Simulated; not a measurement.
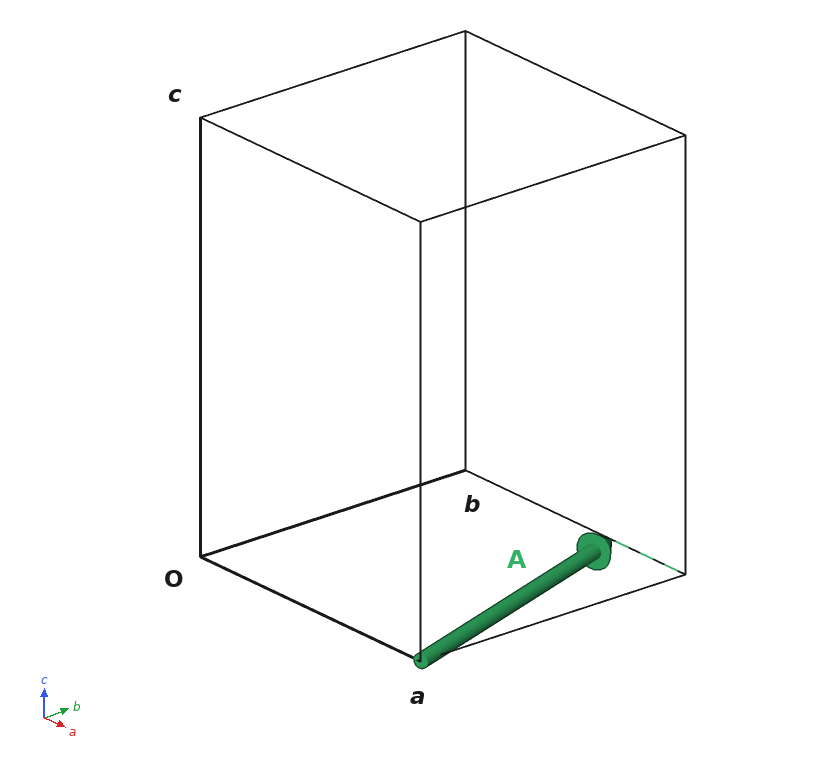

Crystal: H, the end point of a relaxation (final pressure about 6 GPa) with the program, DFT PBE, scalar-relativistic, plane waves, PAW. The arrow starts at a corner of the unit cell and ends on its surface; where a tip isn't a corner, dashed lines run from it parallel to the axes. Symmetry computed with spglib at a tolerance of 0.002 Å; standard conventional cell.

a = 2.601 Å, b = 2.601 Å, c = 3.608 Å, α = 90.00°, β = 90.00°, γ = 90.00°.

> Give [uvw] of the arrow.

Arrow A runs from (1, 0, 0) to (2/3, 1, 0), so [−1 3 0].

> How long is the vector ua + vb + wc?

8.225 Å.

Timing: the PBE cell relaxation behind this (2 atoms in its input) took 25 s (wall time) on one thread (processor not recorded). The program was a development build.
